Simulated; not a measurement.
Single-point calculation of NaCN

The run: single-point calculation of NaCN (Imm2, 3 atoms in the cell). Method and program: DFT PBE, scalar-relativistic, plane waves, PAW, no spin polarisation.

The structure derives from a Materials Project entry. It belongs to a series of runs on one base structure; here: input drawn at random. Figures and captions count atoms from 1; the log counts them from 0 in places.

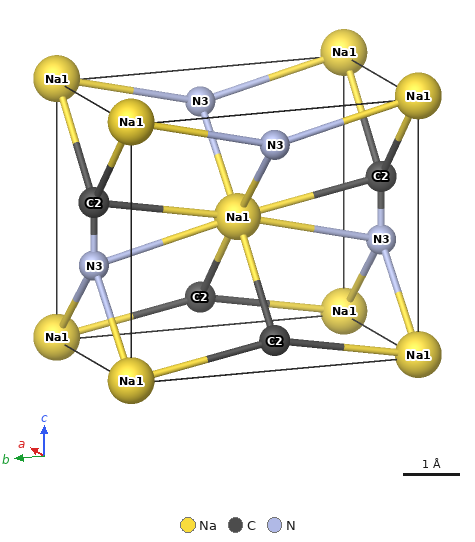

The input geometry (ball-and-stick view of the cell 2 times as large as that of the calculation, set on its symmetry axes, seen at an oblique angle; atoms are numbered from 1 in the order of the input). Near neighbours in the crystal (not all of them lie inside the picture): Na has 4 C at 2.65 to 2.85 Å and 4 N at 2.54 to 2.88 Å; C has 1 N at 1.18 Å and 4 Na at 2.65 to 2.85 Å; N has 1 C at 1.18 Å and 4 Na at 2.54 to 2.88 Å.

Input:
```yaml
crystal:
  lattice:
    - [-1.842826, 2.805212, 2.414866]
    - [1.842826, -2.805212, 2.414866]
    - [1.842826, 2.805212, -2.414866]
  atoms:
    - { symbol: Na, position: [0.011418, 0.011418, 0.0] }
    - { symbol: C, position: [0.616131, 0.116131, 0.5] }
    - { symbol: "N", position: [0.372451, 0.872451, 0.5] }
basis:
  ecutwfc: 420
kpoints:
  mp_grid: { grid: [6, 6, 6] }
hamiltonian:
  xc: pbe
scf:
  occupations: { method: cold }
  max_iter: 80
  convergence: { dr2_threshold: "1e-10 eV" }
output:
  forces: true
  stress: true
  eigenvalues: true
```

Run as:
```bash
dft run input.yaml --threads 1 --pin off --max-ram 1331MiB --backend cpu --events-out ev --progress --plain --runs-dir out
```

What the program printed:
```
Engine: dft, x86_64-unknown-linux-gnu
Pseudopotentials: kind: paw
Pseudopotential: Na, paw, valence charge 9, recommended cutoff 420 eV (normal), Na.paw
Pseudopotential: C, paw, valence charge 4, recommended cutoff 420 eV (normal), C.paw
Pseudopotential: N, paw, valence charge 5, recommended cutoff 420 eV (normal), N.paw
Functional definition: PBE
  parameter kappa = 0.804
  parameter beta = 0.06672455060314922
  exchange = pbe_x(kappa = kappa, mu = beta*pi^2/3)
  correlation = pbe_c(beta = beta)
Crystal: 3 atoms, lattice volume = 49.935 Å³
Basis set: ecut = 420 eV, 959 PW (Γ), exchange–correlation on 60×60×60 points (8 copies of the dense FFT grid, shifted against one another)
Bands: 13, of which v1, the nominal top of the filled ones, is band 9 counted from 1 (8 counted from 0)
Symmetry: 4 space group operations
Space group: Imm2 (ITA 44), of the structure as read, at distance tolerance 3.7e-5 Å
k-points: 46 of 216 (time reversal used)
Non-local potential: Na, projectors of the file, l = 0: 3, l = 1: 2, l = 2: 1
Non-local potential: C, projectors of the file, l = 0: 2, l = 1: 2, l = 2: 1
Non-local potential: N, projectors of the file, l = 0: 2, l = 1: 2, l = 2: 1
PAW form: soft (Blöchl's): semilocal exchange-correlation on the pseudo side does not see the compensation charge
PAW one-centre angular grid: Na, 110 points (default); XC on 64 Gauss nodes
PAW one-centre angular grid: C, 110 points (default); XC on 64 Gauss nodes
PAW one-centre angular grid: N, 110 points (default); XC on 64 Gauss nodes
Initial density: superposition of atomic densities (neutral atoms: chi_scale 0, normalization atom), corrected by the library's trained network
Initial wavefunctions: pseudopotential atomic-orbital guess
Functional: x = pbe(κ = 0.804, μ = 0.2195149727645171), c = pbe(β = 0.06672455060314922)
SCF iter   1: F=—  HF=-2121.886102 eV  |F-HF|=—  |Δ(HF+E_count)|=         —  Δρ=2.29e-3  dr2=1.54e-3  ethr=1.77e-3  ⟨swp⟩=5.2  Hψ=3020  notcnv=0
preconditioner: auto → none  [insulator: Δε(μ)=5.234 eV  Ē_g=18.942 eV  σ=0.100 eV  W_gap=1.00  n_scr=14 (ndim 8)  ℏωp=21.0 eV  f_vac=0.072  D(μ)=0.00/eV (n_scr^D=0)  ε∞_Penn≈2.2]
SCF iter   2: F=—  HF=-2121.890241 eV  |F-HF|=—  |Δ(HF+E_count)|=   4.14e-3  S|Δr|=    0.00e0  Δρ=1.25e-3  dr2=6.07e-4  ethr=8.53e-6  ⟨swp⟩=3.1  Hψ=1434  notcnv=0
SCF iter   3: F=—  HF=-2121.891059 eV  |F-HF|=—  |Δ(HF+E_count)|=   8.18e-4  S|Δr|=    0.00e0  Δρ=9.06e-4  dr2=4.04e-4  ethr=3.37e-6  ⟨swp⟩=2.0  Hψ=828  notcnv=0
SCF iter   4: F=—  HF=-2121.891287 eV  |F-HF|=—  |Δ(HF+E_count)|=   2.28e-4  S|Δr|=    0.00e0  Δρ=1.45e-4  dr2=7.54e-6  ethr=2.25e-6  ⟨swp⟩=2.0  Hψ=801  notcnv=0
SCF iter   5: F=—  HF=-2121.891317 eV  |F-HF|=—  |Δ(HF+E_count)|=   2.97e-5  S|Δr|=    0.00e0  Δρ=4.83e-5  dr2=5.69e-7  ethr=4.19e-8  ⟨swp⟩=2.0  Hψ=803  notcnv=0
SCF iter   6: F=—  HF=-2121.891319 eV  |F-HF|=—  |Δ(HF+E_count)|=   1.82e-6  S|Δr|=    0.00e0  Δρ=1.10e-5  dr2=2.74e-8  ethr=3.16e-9  ⟨swp⟩=2.3  Hψ=866  notcnv=0
SCF iter   7: F=—  HF=-2121.891319 eV  |F-HF|=—  |Δ(HF+E_count)|=   4.83e-8  S|Δr|=    0.00e0  Δρ=3.96e-6  dr2=3.46e-9  ethr=1.52e-10  ⟨swp⟩=2.2  Hψ=959  notcnv=0
SCF iter   8: F=-2121.891319 eV  HF=-2121.891319 eV  |F-HF|=5.91e-12  |Δ(HF+E_count)|=   4.51e-9  S|Δr|=    0.00e0  Δρ=4.46e-7  dr2=7.15e-11  ethr=1.00e-12  ⟨swp⟩=4.0  Hψ=2710  notcnv=0
SCF 1 converged in 8 iterations: F = -2121.891319 eV  dr2 = 7.15e-11
  greatest PAW one-centre occupation: 0.999 electrons in one spin orbital (limit 2), on the Na atom at site 0 (counted from 0), in its partial waves of l = 0
SCF converged after 8 iterations
Stability not checked: this state was not tested for a lower state beside it, because cold or Methfessel-Paxton smearing, or corrected tetrahedra, fill the levels in a way that the test cannot read (fill_not_monotonic; see scf.lower_state_search)
Free energy (F): -2121.891319 eV
Harris-Foulkes:  -2121.891319 eV  (|F-HF|=5.91e-12)
Internal energy: -2121.891319 eV  (E = F + TS)
E sigma→0 (E₀):  -2121.891319 eV
Fermi energy:    2.452681 eV
Step filling:    the computed levels leave a gap of 5.2413 eV = 52.4 smearing widths at the electron count; against every level under it full and every level over it empty, smearing changes F+E_penalty+E_count by -9.23e-304 meV and its σ→0 estimate by -2.66e-299 meV
--- Per-component energies (eV) ---
  E_band       = -269.732805
  E_kinetic    = 334.202770
  E_local      = -1766.871399  (includes V_loc(G=0)·N_el)
  E_nonlocal   = 190.992189
  E_hartree    = 609.800638
  E_xc         = -144.691141
  E_vxc        = -182.366236  (∫ρ·V_xc dr)
  E_paw        = -489.419546  (= ΣΔE_a)
  E_vpaw       = -65.291398  (= ΣTr[D̂ρ^β])
  E_aug_tail   = 0.000066  (compensation charges beyond the density's cutoff)
  E_ewald      = -855.904895
  E_smearing   = 0.000000  (= −TS)
  E_closure    = 0.000000  (closes the sum)
  Σ components = -2121.891319   (vs F -2121.891319, Δ=0.00e0)
--- Forces (eV/Å), atoms counted from 1 ---
  atom   1  Na     0.00000000     0.00000000     0.06193603
  atom   2  C      0.00000000     0.00000000    -0.21905906
  atom   3  N      0.00000000     0.00000000     0.15712398
  max |Σ_I F_I| component: 9.57e-7 eV/Å
--- Stress (GPa, compression-positive) ---
       -0.107512       0.000000       0.000000
        0.000000       0.095668       0.000000
        0.000000       0.000000      -0.086655
  P = ⅓ Tr σ = -0.0328 GPa (-0.328 kbar)
--- Band table (eV; the first three rows and the last of 46) ---
  k-point 0: bands = ["-48.9280", "-20.8628", "-20.8442", "-20.8083", "-15.4924", "-3.3682", "-1.8132", "-1.3225", "-1.1089", "5.4483", "6.8422", "8.2796", "13.2015"]
  k-point 1: bands = ["-48.9277", "-20.8644", "-20.8441", "-20.8155", "-15.4565", "-3.4152", "-2.0824", "-1.3102", "-0.9710", "5.6696", "6.5650", "8.6056", "11.8013"]
  k-point 2: bands = ["-48.9272", "-20.8684", "-20.8439", "-20.8293", "-15.3843", "-3.5059", "-2.3894", "-1.4255", "-0.8107", "5.5911", "6.7746", "9.3754", "10.7489"]
  k-point 45: bands = ["-48.9274", "-20.8748", "-20.8538", "-20.8122", "-15.3723", "-3.9668", "-2.4008", "-1.4058", "-0.6795", "7.4564", "7.4941", "8.9612", "9.8684"]
```

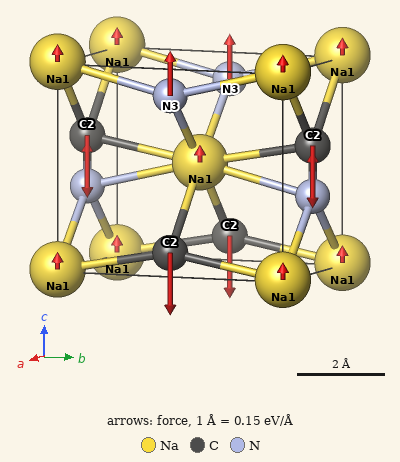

Forces on the atoms as red arrows (ball-and-stick view of the cell 2 times as large as that of the calculation, set on its symmetry axes, seen slightly off an axis; atoms are numbered from 1 in the order of the input). The largest act on C2 (0.22 eV/Å); N3 (0.16 eV/Å). The geometry is not a stationary point of this energy.

Results in brief:

```json
{"quantity": "outcome", "value": "converged"}
{"quantity": "space group (tolerance 0.01 Å)", "value": "Imm2 (44)"}
{"quantity": "electrons treated", "value": "18"}
{"quantity": "free energy", "value": "−2121.8913 eV"}
{"quantity": "Fermi energy", "value": "2.453 eV"}
{"quantity": "gap on the k-point mesh", "value": "5.24 eV"}
{"quantity": "pressure", "value": "−0.03 GPa"}
{"quantity": "largest force (length of the vector)", "value": "0.219 eV/Å"}
{"quantity": "hardware", "value": "1 thread of an x86-64 CPU, shared host"}
{"quantity": "wall time", "value": "5.5 s"}
{"quantity": "peak memory", "value": "0.34 GiB"}
```
